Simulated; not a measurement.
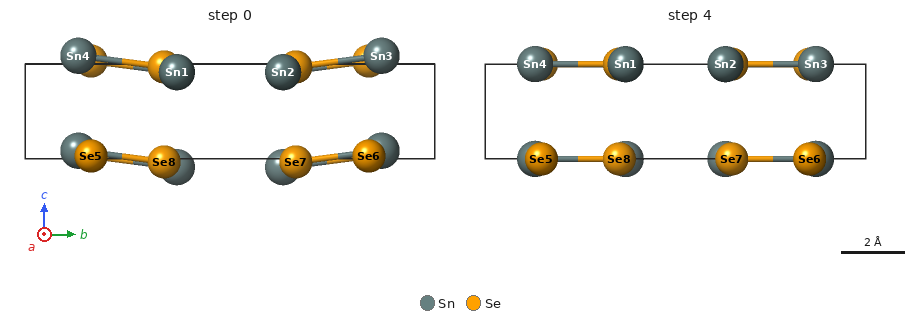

The structure of solid SnSe (set up in Pmmn) before (left) and after (right) a relaxation, at one scale.

A ball-and-stick model of the cell of the calculation, seen along the a axis.

Theory: DFT r2SCAN, scalar-relativistic, plane waves, PAW.

The input:
```yaml
crystal:
  lattice:
    - [5.744179, 0.0, 0.0]
    - [0.0, 13.13297, 0.0]
    - [0.0, 0.0, 3.045758]
  atoms:
    - { symbol: Sn, position: [0.5, 0.370242, 0.913276] }
    - { symbol: Sn, position: [0.5, 0.629758, 0.913276] }
    - { symbol: Sn, position: [0.0, 0.870242, 0.086724] }
    - { symbol: Sn, position: [0.0, 0.129758, 0.086724] }
    - { symbol: Se, position: [0.5, 0.160812, 0.030988] }
    - { symbol: Se, position: [0.5, 0.839188, 0.030988] }
    - { symbol: Se, position: [0.0, 0.660812, 0.969012] }
    - { symbol: Se, position: [0.0, 0.339188, 0.969012] }
basis:
  ecutwfc: 500
kpoints:
  mp_grid: { grid: [6, 4, 12] }
hamiltonian:
  xc: r2scan
scf:
  occupations: { method: gaussian, width: 0.1 }
output:
  forces: true
  stress: true
  eigenvalues: true
  write_density: true
  write_potential: true
  elf: true
  volumetric_format: npy
relax:
  adjacent_minimum: "off"
  f_tol: 0.005
  max_steps: 80
  cell: { stress_tol: 0.05 }
```

Command:
```bash
dft run input.yaml --threads 2 --pin off --max-ram 5120MiB --backend cpu --events-out ev --progress --plain --runs-dir out
```

Q: Summarise the run.

A: The run was cut off at its time limit before the relaxation converged, so the last structure is only a point on the way. After 4 geometry steps the energy has fallen by 34.8 meV per atom. Largest force component: 0.17 eV/Å at the start, 0.018 eV/Å at the end. Pressure: −1.34 GPa at the start and 0.08 GPa at the end. The largest moves relative to the cell, 0.26 Å, are those of Sn1, Sn2, Sn3 and Sn4. Sn4 goes along −c. Largest moves by element: Sn 0.26 Å, Se 0.19 Å. The drawn cell changes as follows: a 5.744 → 5.801 Å (+1.0 %), b 13.133 → 12.207 Å (−7.0 %), c 3.046 → 3.040 Å (−0.2 %); the volume changes by −6.3 %. Near-neighbour distances that change, for instance: Sn1–Se5 2.774 → 2.699 Å. Among the angles between lasting bonds that change: Se6–Sn3–Se6 162.5° → 172.0°, Sn3–Se6–Sn3 162.5° → 172.0°, Sn2–Se6–Sn3 98.4° → 94.0°. The space group (tolerance 0.01 Å) goes from Pmmn (No. 59) to Cmmm (No. 65). Cost: 9.1 min on 2 threads of AMD EPYC 7R13 Processor (Zen 3) (shared host), peak memory 1.8 GiB.

Limits of the set-up: without a dispersion correction the spacing of layers or molecules that only dispersion holds together is unreliable.
